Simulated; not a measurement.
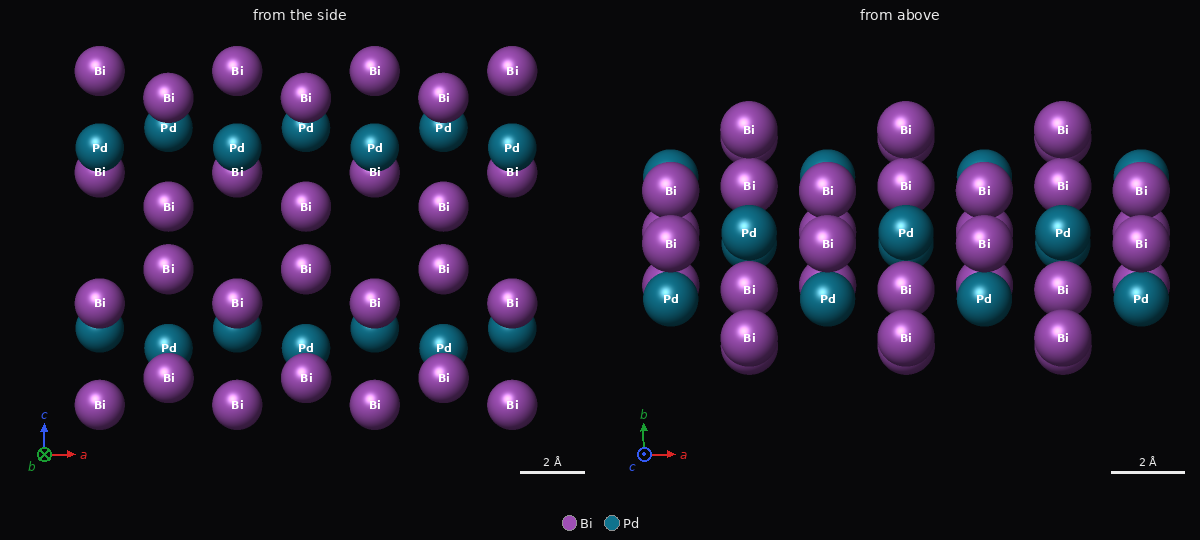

A spheres-only picture of a periodic slab, seen from the side and from above. The surface normal points up in side views; the vacuum is left out. 3×1 cells are drawn in the plane, with atoms at the edges repeated.

The cell holds 8 Bi, 4 Pd. The slab was cut from bulk Bi2Pd (P-1).

**What do the upper and lower surfaces expose?**

The top face ends in Bi, the bottom face in Bi. The two faces are alike.

**What is the thickness of the slab?**

About 11 Å from the lowest to the highest atom.

**Give the sequence of planes from the top.**

Twelve planes: Bi / Bi / Pd / Pd / Bi / Bi / Bi / Bi / Pd / Pd / Bi / Bi.

**Index the surface.**

(0 0 1).

Electronic-structure method: DFT PBE, scalar-relativistic, plane waves, PAW. Parameters: a 420 eV plane-wave basis, k-grid 8×6×1, Gaussian smearing of 0.1 eV, no spin polarisation.

**What is the work function on either side?**

3.98 eV on both faces.

The initial geometry was a structure based on an entry of the Materials Project, from which, or from its relaxed cell, a slab was cut. The atoms were relaxed in a fixed cell with the program, DFT PBE, scalar-relativistic, plane waves, PAW.

The PBE relaxation behind this (12 atoms in its input) took 9.2 min of wall time on 4 threads of Arm Neoverse V1, with a peak memory of 2.6 GiB. Launch command: `dft run input.yaml --threads 4 --pin off --max-ram 10240MiB --backend cpu --events-out ev --progress --plain --runs-dir out`. The host was shared with other jobs. The program was a development build.
